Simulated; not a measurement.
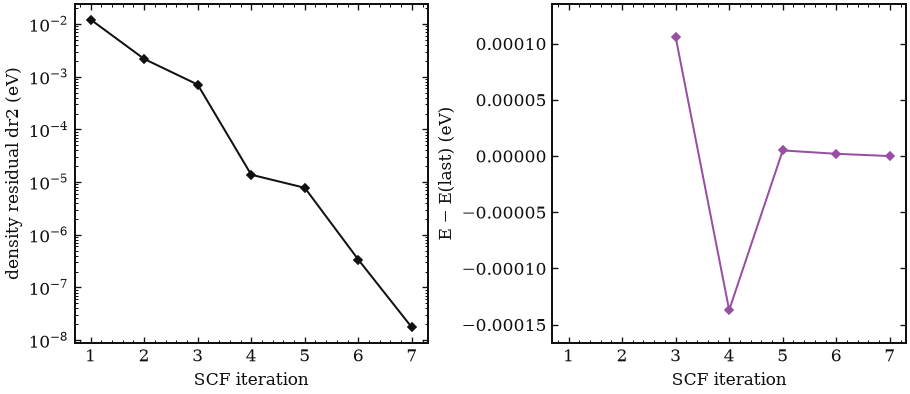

The plot shows the SCF iterations of a calculation: density residual dr2, Harris–Foulkes energy less its last value. The starting density is a sum of atomic densities corrected by a trained network. The first two energies lie far off the scale and aren't drawn.

WSe2 (3 atoms in the cell), run with an electronic-structure code.

```
crystal:
  lattice:
    - [3.2790093616, 0.0, 0.0]
    - [-1.6395046808, 2.8397054064, 0.0]
    - [0.0, 0.0, 7.0056151695]
  atoms:
    - { symbol: W, position: [0.0, 0.0, 0.0] }
    - { symbol: Se, position: [0.3333333333, 0.6666666667, 0.2405572634] }
    - { symbol: Se, position: [0.3333333333, 0.6666666667, 0.7594427366] }
basis:
  ecutwfc: 420
  ecutrho_ratio: 1
kpoints:
  mp_grid: { grid: [12, 12, 4] }
hamiltonian:
  xc: pbe
  dispersion: d3bj
scf:
  occupations: { method: gaussian, width: 0.02 }
  max_iter: 50
output:
  forces: true
  eigenvalues: true
  stress: true
```

Run as:
```bash
dft run input.yaml --threads 4 --pin off --max-ram 10240MiB --backend cpu --events-out ev --progress --plain --runs-dir out
```

**How did this run end?**

It converged, after 7 iterations. The residual falls at every step.

**Is anything amiss with this input?**

The input holds an odd setting (a density cutoff under four times that of the waves). The SCF closed; whether the result suffers isn't judged here.
